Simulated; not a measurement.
## A series of single points on ZnSe

System: ZnSe (4 atoms in the cell).
Method: DFT LDA, scalar-relativistic, plane waves, PAW, PAW set soft_1, no spin polarisation.

The 5 runs differ only in the geometry, by a strain of the cell at fixed fractional positions. Against run 3, the strain is εzz = η. The structure derives from a Materials Project entry.

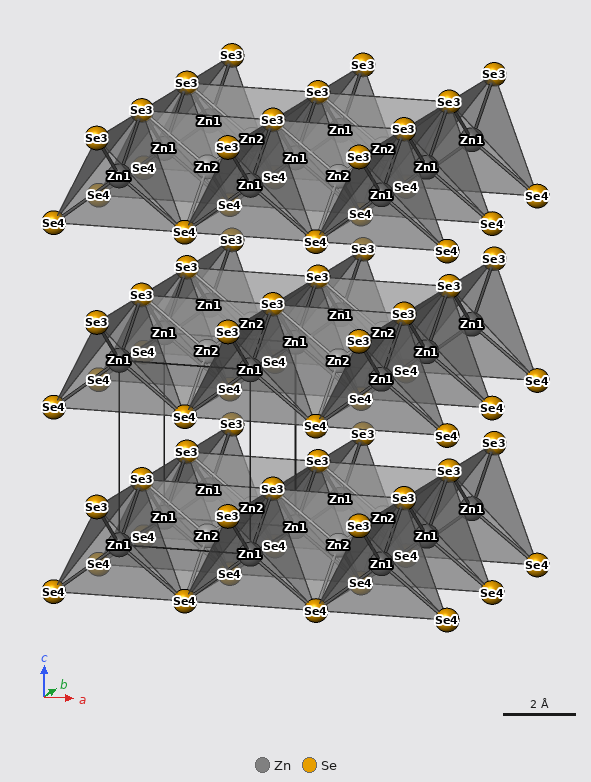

Figure 1. The structure of run 3 (polyhedral view of the cell of the calculation, repeated 2 × 2 × 2, seen slightly off an axis; polyhedra are completed across the faces of the cell; atoms are numbered from 1 in the order of the input).

## Input of run 3
```yaml
crystal:
  lattice:
    - [3.863, 0.0, 0.0]
    - [0.0, 3.863, 0.0]
    - [0.0, 0.0, 5.2561416084]
  atoms:
    - { symbol: Zn, position: [0.0, 0.0, 0.0] }
    - { symbol: Zn, position: [0.5, 0.5, 0.0] }
    - { symbol: Se, position: [0.0, 0.5, 0.2797006019] }
    - { symbol: Se, position: [0.5, 0.0, 0.7202993981] }
basis:
  ecutwfc: 520.0
kpoints:
  mp_grid: { grid: [8, 8, 6] }
hamiltonian:
  xc: lda
  pseudopotentials: { kind: paw, paw: { folder: soft_1 } }
scf:
  occupations: { method: gaussian, width: 0.05 }
output:
  forces: true
  stress: true
  eigenvalues: true
```

Command:
```bash
dft run input.yaml --threads 1 --pin off --max-ram 2048MiB --backend cpu --events-out ev --progress --plain --runs-dir out
```

Run 2 differs from it as follows:
```diff
-    - [0.0, 0.0, 5.2561416084]
+    - [0.0, 0.0, 4.9408]
```

## Results, with one run withheld

| run | strain parameter η (%) | free energy per atom, from the lowest run given (meV) | pressure (GPa) | gap on the mesh (eV) |
| --- | --- | --- | --- | --- |
| 1 | −12.0001 | 180.62 | 20.12 | 1.00 |
| 2 | −5.9995 | ? | ? | ? |
| 3 | 0.0000 | 6.77 | 5.26 | 1.66 |
| 4 | 5.9998 | 0.00 | 0.37 | 1.44 |
| 5 | 12.0004 | 38.16 | −3.30 | 1.23 |

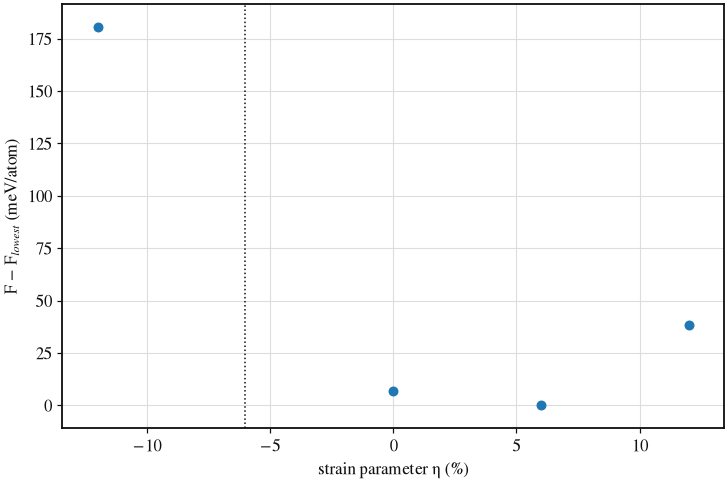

Figure 2. Free energy per atom of the runs given; the dotted line marks run 2.

Fit the runs given and predict run 2.

A quadratic polynomial in the coordinate, fitted to the 4 runs given, misses them by at most 1.86 meV per atom. With x = η − 1.5000, it reads F = 0.90227 − 3.7836 x + 0.70455 x² (meV per atom). At run 2 it gives 68.90 meV per atom, and the run itself gives 64.89. The fit has its minimum at η = 4.1851 %. So low a polynomial doesn't follow these energies more closely. The gap on the mesh lies between 1.00 eV (run 1) and 1.66 eV (run 3); run 2 has 1.42 eV. These are gaps of this functional on this mesh, which can miss the band edges; they aren't the measured gap.

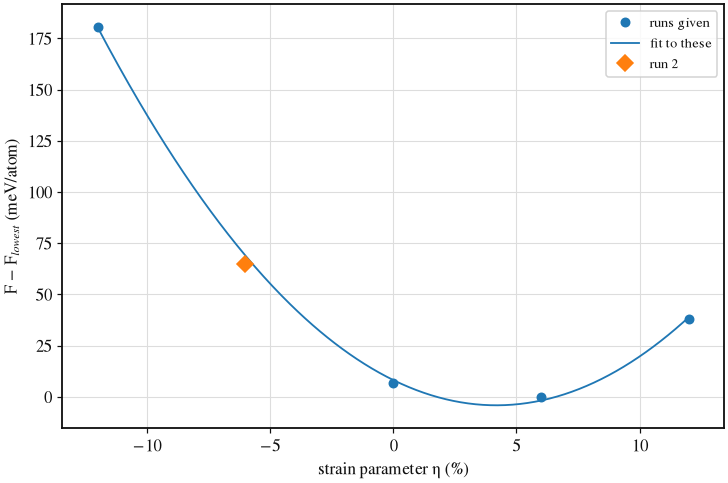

Figure 3. The fit and the withheld run.

## Output, shortened to warnings, some set-up lines, iterations and results (run 2)
```
Warning: [file] the record states the generating functional pbe (its physics header spells it `PBE`), which answers neither for hamiltonian.xc's functional nor for the lda family's — results may be inconsistent (PPs are generated against a specific XC)
Warning: [file] the record states the generating functional pbe (its physics header spells it `PBE`), which answers neither for hamiltonian.xc's functional nor for the lda family's — results may be inconsistent (PPs are generated against a specific XC)
Basis set: ecut = 520 eV, 1995 PW (Γ)
Symmetry: 16 space group operations
k-points: 60 of 384
Initial density: superposition of atomic densities (chi_scale 0.1, normalization cell, long waves kept (reshape's long-wave potential 0.05 eV rms))
[...]
SCF iter   1: F=—  HF=-17261.747363 eV  |F-HF|=—  |Δ(HF+E_count)|=         —  Δρ=6.58e-2  dr2=3.45e0  ethr=3.10e-3  ⟨swp⟩=6.7  Hψ=9226  notcnv=0
SCF iter   2: F=—  HF=-17260.900037 eV  |F-HF|=—  |Δ(HF+E_count)|=   8.47e-1  Δρ=1.96e-2  dr2=4.27e-1  ethr=3.10e-3  ⟨swp⟩=3.0  Hψ=3865  notcnv=0  defer=103
SCF iter   3: F=—  HF=-17260.735127 eV  |F-HF|=—  |Δ(HF+E_count)|=   1.65e-1  Δρ=1.35e-2  dr2=1.43e-1  ethr=7.62e-4  ⟨swp⟩=2.1  Hψ=3547  notcnv=0  defer=104
SCF iter   4: F=—  HF=-17260.698887 eV  |F-HF|=—  |Δ(HF+E_count)|=   3.62e-2  Δρ=6.01e-3  dr2=1.58e-2  ethr=2.55e-4  ⟨swp⟩=3.0  Hψ=3495  notcnv=0  defer=104
SCF iter   5: F=—  HF=-17260.701106 eV  |F-HF|=—  |Δ(HF+E_count)|=   2.22e-3  Δρ=1.15e-3  dr2=6.36e-4  ethr=2.82e-5  ⟨swp⟩=2.0  Hψ=3537  notcnv=0  defer=54
SCF iter   6: F=—  HF=-17260.701131 eV  |F-HF|=—  |Δ(HF+E_count)|=   2.48e-5  Δρ=5.31e-4  dr2=1.38e-4  ethr=1.14e-6  ⟨swp⟩=2.0  Hψ=3603  notcnv=0  defer=54
SCF iter   7: F=—  HF=-17260.701172 eV  |F-HF|=—  |Δ(HF+E_count)|=   4.13e-5  Δρ=1.67e-4  dr2=1.89e-5  ethr=2.46e-7  ⟨swp⟩=2.0  Hψ=3604  notcnv=0  defer=54
SCF iter   8: F=—  HF=-17260.701165 eV  |F-HF|=—  |Δ(HF+E_count)|=   7.71e-6  Δρ=3.50e-5  dr2=6.21e-7  ethr=3.38e-8  ⟨swp⟩=2.0  Hψ=3606  notcnv=0  defer=54
SCF iter   9: F=-17260.701165 eV  HF=-17260.701165 eV  |F-HF|=2.60e-8  |Δ(HF+E_count)|=   5.31e-7  Δρ=8.52e-6  dr2=3.42e-8  ethr=1.79e-10  ⟨swp⟩=10.4  Hψ=10084  notcnv=0
SCF 1 converged in 9 iterations: F = -17260.701165 eV  dr2 = 3.42e-8
SCF converged after 9 iterations
Free energy (F): -17260.701165 eV
Harris-Foulkes:  -17260.701165 eV  (|F-HF|=2.60e-8)
Internal energy: -17260.701165 eV  (E = F + TS)
E sigma→0 (E₀):  -17260.701165 eV
Fermi energy:    10.108712 eV
--- Per-component energies (eV) ---
  E_band       = -665.112821
  E_kinetic    = 528.401664
  E_local      = -9163.218620  (includes V_loc(G=0)·N_el)
  E_nonlocal   = 944.744168
  E_hartree    = 4275.145262
  E_xc         = -329.951159
  E_vxc        = -290.705733  (∫ρ·V_xc dr)
  E_paw        = -7742.638605  (= ΣΔE_a)
  E_vpaw       = -1234.631393  (= ΣTr[D̂ρ^β])
  E_aug_tail   = 0.000174  (compensation charges beyond the density's cutoff)
  E_ewald      = -5780.733056
  E_core_change = 7.549007  (= ΣΔE_core)
  E_smearing   = -0.000000  (= −TS)
  E_closure    = 0.000000  (closes the sum)
  Σ components = -17260.701165   (vs F -17260.701165, Δ=0.00e0)
--- Forces (eV/Å), atoms counted from 1 ---
  atom   1  Zn     0.00000000     0.00000000     0.00000000
  atom   2  Zn     0.00000000     0.00000000     0.00000000
  atom   3  Se     0.00000000     0.00000000     1.59064103
  atom   4  Se     0.00000000     0.00000000    -1.59064103
  max |Σ_I F_I| component: 0.00e0 eV/Å
--- Stress (GPa, compression-positive) ---
       11.714924       0.000000       0.000000
        0.000000      11.714924       0.000000
        0.000000       0.000000      11.694276
  P = ⅓ Tr σ = 11.7080 GPa (117.080 kbar)
```

Warnings of the run: the PAW datasets were made with another functional.

Time and hardware: 5 timed runs behind this (LDA single point; inputs of 4 atoms) took 26 to 30 s of wall time each (median 28 s), on one thread of Arm Neoverse N1. The hosts were shared, so the times are rough. The program was a development build.
